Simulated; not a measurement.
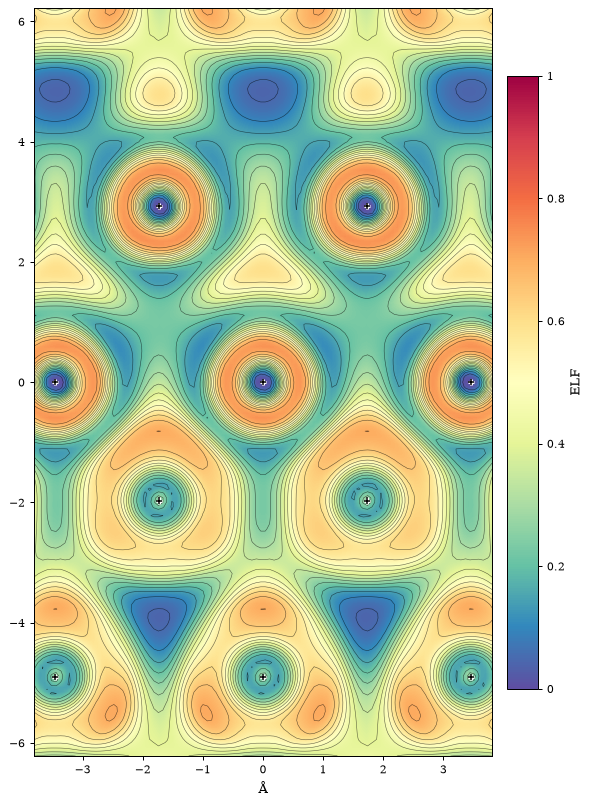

The ELF on a plane through atoms (crosses mark nuclei in the plane).

Method: DFT PBE, scalar-relativistic, plane waves, PAW.

Candidates:
A. TaAs, a = 3.46 Å, b = 3.46 Å, c = 11.73 Å, α = 90.00°, β = 90.00°, γ = 90.00°. Space group I4₁md; a cell that goes back to a database of computed crystals (as listed there, or changed since), not necessarily the ambient phase.
B. BaAs₂Ru₂, a = 4.19 Å, b = 4.19 Å, c = 12.34 Å, α = 90.00°, β = 90.00°, γ = 90.00°. Space group I4/mmm; a cell that goes back to a database of computed crystals (as listed there, or changed since), not necessarily the ambient phase; computed without spin polarisation.
C. ZrGeS, a = 3.65 Å, b = 3.65 Å, c = 8.09 Å, α = 90.00°, β = 90.00°, γ = 90.00°. Space group P4/nmm.

Which candidate gave the map?

Candidate A: TaAs on the (010) plane of the conventional cell, which holds Ta and As. Ta–As (2.62 Å): the ELF is about 0.40 at the midpoint.

Wall-clock times: PBE cell relaxation (2 runs, 5 to 6 atoms), 63 s to 2 min each on 2 threads of Arm Neoverse V2; PBE single point (4 atoms), 1.9 min on 2 threads of Intel Xeon 6975P-C (Granite Rapids). Each time covers all that its run computed. The hosts were shared with other jobs. The program was a development build.
